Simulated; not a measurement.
A structure file:

```cif
data_structure
_symmetry_space_group_name_H-M 'P 1'
_symmetry_Int_Tables_number 1
_cell_length_a 3.2261
_cell_length_b 3.2261
_cell_length_c 23.3815
_cell_angle_alpha 90.000
_cell_angle_beta 90.000
_cell_angle_gamma 120.000
_cell_volume 210.74
loop_
_atom_site_label
_atom_site_type_symbol
_atom_site_fract_x
_atom_site_fract_y
_atom_site_fract_z
_atom_site_occupancy
Hf1 Hf 0.00000 0.00000 0.22073 1
Hf2 Hf 0.66667 0.33333 0.11260 1
Hf3 Hf 0.00000 0.00000 0.00000 1
N1 N 0.33333 0.66667 0.05518 1
N2 N 0.33333 0.66667 0.27816 1
Hf4 Hf 0.66667 0.33333 0.55407 1
Hf5 Hf 0.33333 0.66667 0.44593 1
Hf6 Hf 0.66667 0.33333 0.33333 1
N3 N 0.00000 0.00000 0.38851 1
N4 N 0.00000 0.00000 0.61149 1
Hf7 Hf 0.33333 0.66667 0.88740 1
Hf8 Hf 0.00000 0.00000 0.77927 1
Hf9 Hf 0.33333 0.66667 0.66667 1
N5 N 0.66667 0.33333 0.72184 1
N6 N 0.66667 0.33333 0.94482 1
```

Question: Characterise the structure given above.

Answer: The formula is Hf3N2. Space group R-3m (No. 166), lattice rhombohedral (trigonal R). Content of the cell: 9 Hf, 6 N (Z = 3).

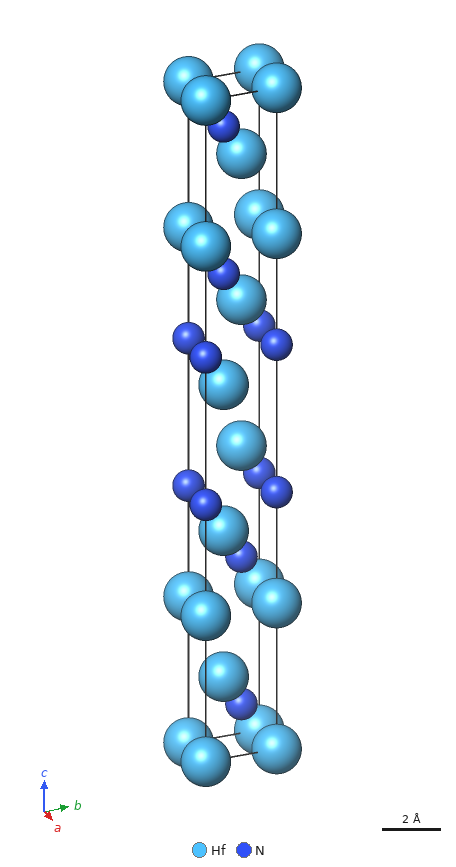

Shown here is a spheres-only view of the crystal, taken slightly off an axis. The parallelepiped is the conventional unit cell.

The initial geometry was a structure based on an entry of the Materials Project. Earlier steps of the study, as a rule a relaxation of our own, may have changed the cell and positions, so they can lie some per cent off the listed ones. It was run through an electronic-structure code as a DFT input.

Time and hardware: the PBE single point behind this (5 atoms in its input) took 36 s on 4 threads of Arm Neoverse N1, with a peak memory of 1 GiB. The command was `dft run input.yaml --threads 4 --pin off --max-ram 9216MiB --backend cpu --events-out ev --progress --plain --runs-dir out`. The host was shared, so the time is rough. The program was a development build.
